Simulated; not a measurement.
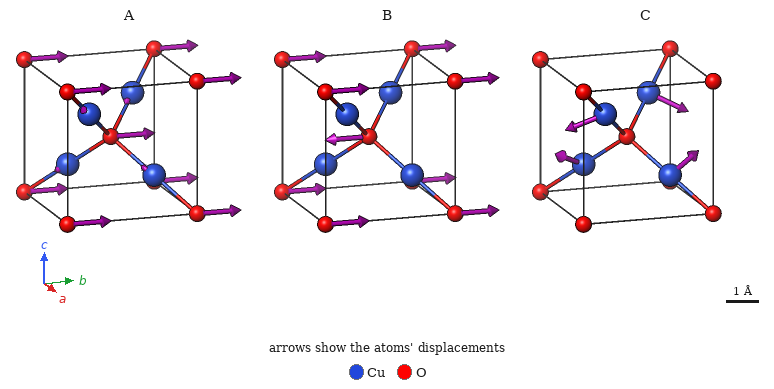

Modes of solid Cu2O, space group Pn-3m (No. 224), at the zone centre (one member of each degenerate set). The purple arrows are the displacements of the atoms (eigenvector over the root of the mass), of arbitrary overall length and sign. Style: ball-and-stick. Shown: the cell of the calculation, slightly off an axis.

Level of theory: DFT PBE, scalar-relativistic, plane waves, PAW.

Frequencies are those without the non-analytic (LO–TO) term.

Question: Give the symmetry species and the selection rules of each.

Answer: A is T₁u, infrared-active by symmetry (608 cm⁻¹). B is T₂g, Raman-active by symmetry (496 cm⁻¹). C is E_u, silent by symmetry (neither infrared- nor Raman-active) (86 cm⁻¹). The crystal has a centre of inversion, so no mode is both.

Cost: the PBE phonon run behind this needed 2.5 min of wall time on 2 threads of Intel Xeon at 2.5 GHz (Skylake/Cascade Lake), with a peak memory of 0.73 GiB. The host was shared, and the program was a development build.
